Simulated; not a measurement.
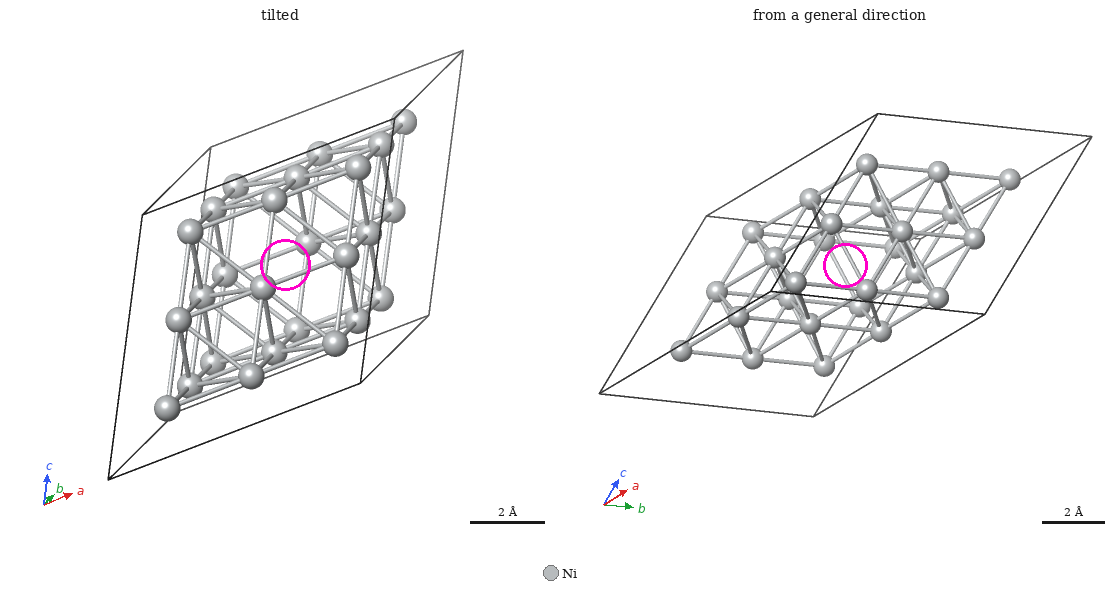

View slightly off an axis and from a general direction, drawn as a ball-and-stick model. Thin lines show the supercell, with boundary atoms drawn in all their periodic places. The host is Ni, in a cell of 27 sites, and the cell is neutral. A ring marks the defect's site.

Question: What defect is present?

Answer: A nickel vacancy. Around the empty site lie twelve Ni at about 2.5 Å.

Theory: DFT PBE, scalar-relativistic, plane waves, PAW. Numerical settings: cutoff 420 eV, k-point mesh 4×4×4, Gaussian smearing of 0.1 eV, collinear spins.

Question: Does the defective cell carry a moment?

Answer: Yes, a net moment of 18.0 μB per cell in this solution, though bands are partly filled on the k-mesh, so it needn't be a moment of the defect.

The atoms were relaxed in the host's cell with DFT PBE, scalar-relativistic, plane waves, PAW.

Run time: the PBE relaxation behind this (26 atoms in its input) took 7.7 min (wall time) on 4 threads of AMD EPYC (Zen 3), with a peak memory of 2.5 GiB. The machine was shared, so the time is rough. The program was a development build.
